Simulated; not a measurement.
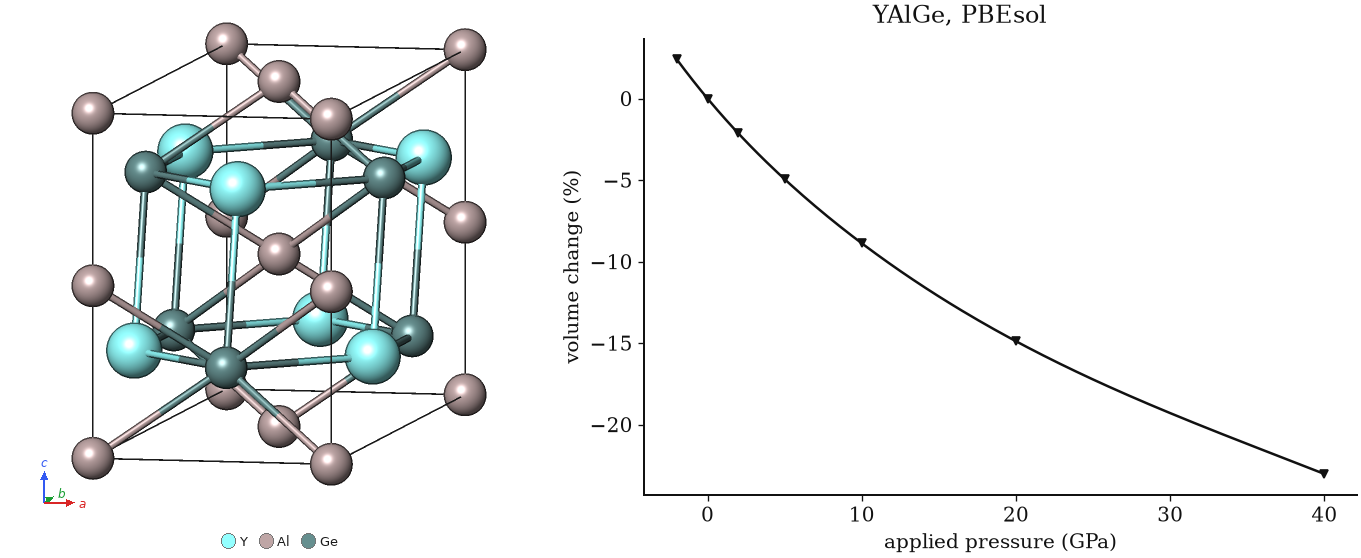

Plotted: volume change against applied pressure for YAlGe, space group Cmcm (No. 63). The conventional cell is drawn beside the plot.

The given structure:
```cif
data_structure
_symmetry_space_group_name_H-M 'P 1'
_symmetry_Int_Tables_number 1
_cell_length_a 5.5387
_cell_length_b 5.5387
_cell_length_c 5.7258
_cell_angle_alpha 90.000
_cell_angle_beta 90.000
_cell_angle_gamma 137.403
_cell_volume 118.89
loop_
_atom_site_label
_atom_site_type_symbol
_atom_site_fract_x
_atom_site_fract_y
_atom_site_fract_z
_atom_site_occupancy
Y1 Y 0.69090 0.30910 0.75000 1
Y2 Y 0.30910 0.69090 0.25000 1
Al1 Al 0.00000 0.00000 0.50000 1
Al2 Al 0.00000 0.00000 0.00000 1
Ge1 Ge 0.39500 0.60500 0.75000 1
Ge2 Ge 0.60500 0.39500 0.25000 1
```

How it was computed, with an electronic-structure code: volume, enthalpy and cell of a crystal along a series of hydrostatic pressures at zero temperature, keeping its symmetry; changes are against the given cell; the k mesh follows the cell and the gap; plane waves with PAW datasets, Γ-centred k mesh; energies extrapolated to zero smearing. Level: PBEsol, no spin polarisation.

wave cutoff 420 eV; occupations Gaussian; k mesh at zero pressure 10×10×6; smearing width at zero pressure 0.1 eV.

From this curve and the settings, what does the calculation give for the change of a, change of c and enthalpy change at the same points?

The change of a falls from 0.82 % at applied pressure −2 GPa to −8.73 % at 40 GPa. The change of c falls from 0.80 % at applied pressure −2 GPa to −8.37 % at 40 GPa. The enthalpy change rises from −0.25 eV/atom at applied pressure −2 GPa to 4.26 eV/atom at 40 GPa.

| applied pressure (GPa) | change of a (%) | change of c (%) | enthalpy change (eV/atom) |
| --- | --- | --- | --- |
| −2 | 0.82 | 0.80 | −0.25 |
| 0 | 0.00 | 0.00 | 0.00 |
| 2 | −0.74 | −0.71 | 0.24 |
| 5 | −1.75 | −1.65 | 0.60 |
| 10 | −3.19 | −3.01 | 1.18 |
| 20 | −5.45 | −5.24 | 2.27 |
| 40 | −8.73 | −8.37 | 4.26 |

Run times: 7 timed runs behind this (inputs of 6 atoms) needed 50 s to 3.1 min of wall time each (median 56 s), on one thread of Arm Neoverse V1 or Intel Xeon 6975P-C (Granite Rapids). Among them: PBEsol cell relaxation, 3.1 min. Launch command: `dft run input.yaml --threads 1 --pin off --max-ram 2560MiB --backend cpu --events-out ev --progress --plain --runs-dir out`. The hosts were shared, so the times are rough. The program was a development build.
